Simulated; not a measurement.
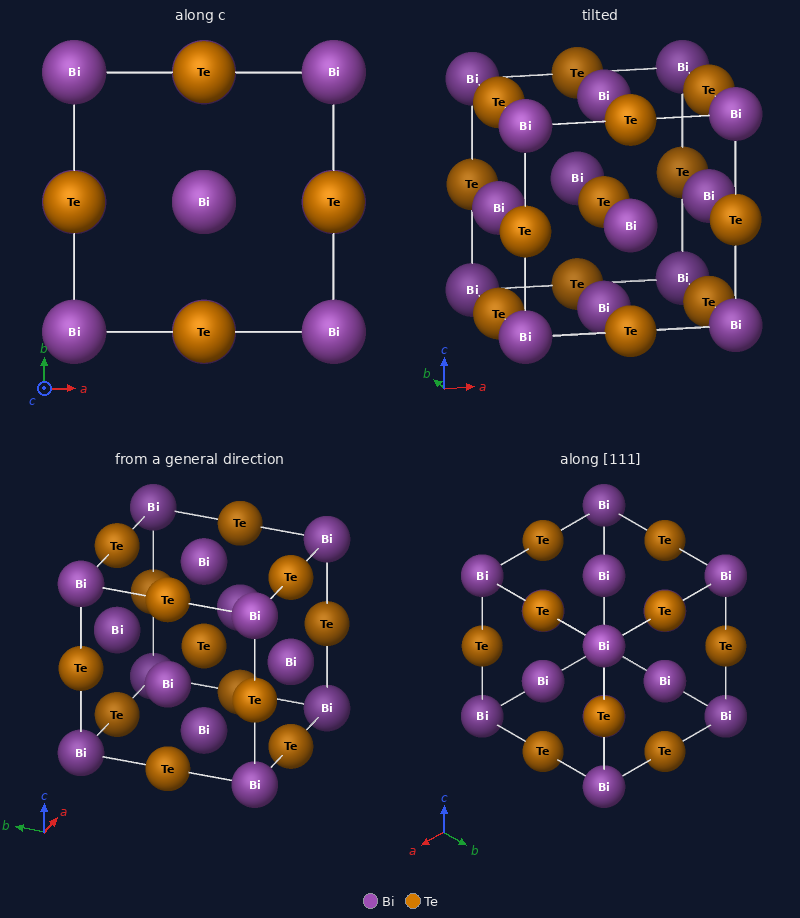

View along the c axis, slightly off an axis, from a general direction and along [111], drawn as a spheres-only model. One conventional unit cell is framed, with atoms on its boundary repeated.

Size of the cell: a = 6.401 Å, b = 6.401 Å, c = 6.401 Å, α = 90.00°, β = 90.00°, γ = 90.00°.

Which compound is drawn?

BiTe. The cell holds 4 Bi, 4 Te, counting shared atoms by their share.

Give the crystal system and centring.

Face-centred cubic.

Give the space group.

Fm-3m (No. 225), with Bi on 4a and Te on 4b.

What structure family is shown?

Rock salt (NaCl type).

Provenance: a structure as deposited in the Crystallography Open Database. The structure drawn was relaxed with DFT PBEsol, scalar-relativistic, plane waves, PAW.

Run time: a run of the PBEsol cell relaxation behind this (2 atoms in its input) needed 11 s on one thread of Intel Xeon 6975P-C (Granite Rapids), with a peak memory of 0.44 GiB. The host was shared with other jobs. The program was a development build.
